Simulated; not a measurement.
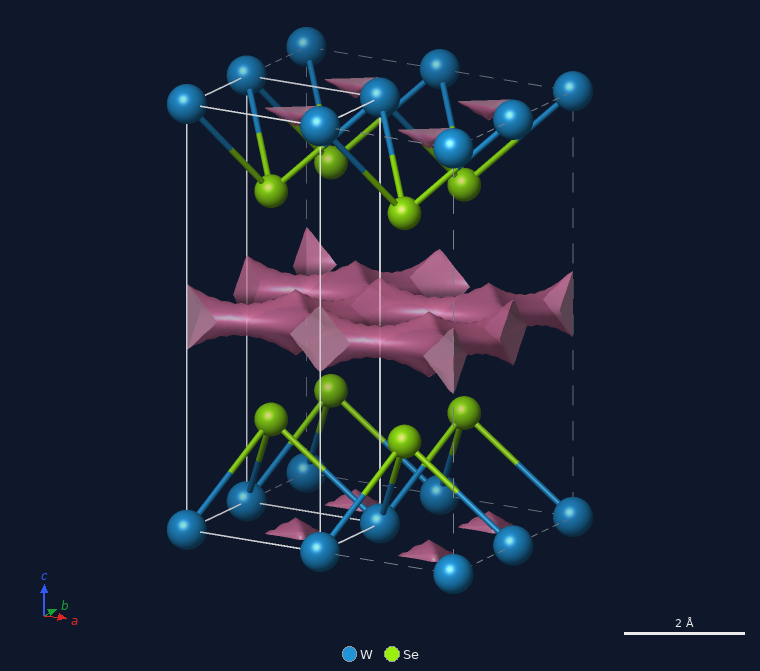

The pink surface encloses the points that the centre of a probe sphere of radius 0.45 Å can occupy in WSe2 (P-6m2), computed on a grid of about 0.14 Å (2×2×1 cells shown, view slightly off an axis; pale faces close the region where the box cuts it).

Atoms are hard spheres with Shannon crystal radii (six-coordinate where tabulated): W 0.80 Å, Se 1.84 Å.

Source of the atomic positions: coordinates from a relaxation with DFT, r2SCAN+rVV10, plane waves, PAW.

Space group P-6m2 (No. 187). a = 3.297 Å, b = 3.297 Å, c = 7.184 Å, α = 90.00°, β = 90.00°, γ = 120.00°
| atom | site | symmetry | x | y | z |
| --- | --- | --- | --- | --- | --- |
| W | 1a | -6m2 | 0.0000 | 0.0000 | 0.0000 |
| Se | 2h | 3m. | 0.3333 | 0.6667 | 0.2319 |

Question: Do these regions connect?

Answer: Where they connect, they form a two-dimensional network in layers parallel to (001).

Question: What share of the cell can the probe's centre reach?

Answer: About 3.1 % of the volume (2.1 Å³ of 67.6 Å³).

Question: Give the largest included and the largest free sphere.

Answer: The largest sphere that fits anywhere has a diameter of 1.74 Å; the largest that can travel through the crystal, about 1.4 Å.

Question: How does the connectivity change as the probe shrinks?

Answer: Below a radius of about 0.70 Å the space forms a two-dimensional network in layers parallel to (001). Below a radius of about 0.06 Å the space forms a three-dimensional network. These are grid estimates, good to about 0.05 Å.

Cost: the r2SCAN+rVV10 relaxation behind this (3 atoms in its input) took 64 s of wall time on 2 threads of Arm Neoverse V2, with a peak memory of 0.58 GiB. The command was `dft run input.yaml --threads 2 --pin off --max-ram 2211MiB --backend cpu --events-out ev --progress --plain --runs-dir out`. The host was shared with other jobs. The program was a development build.
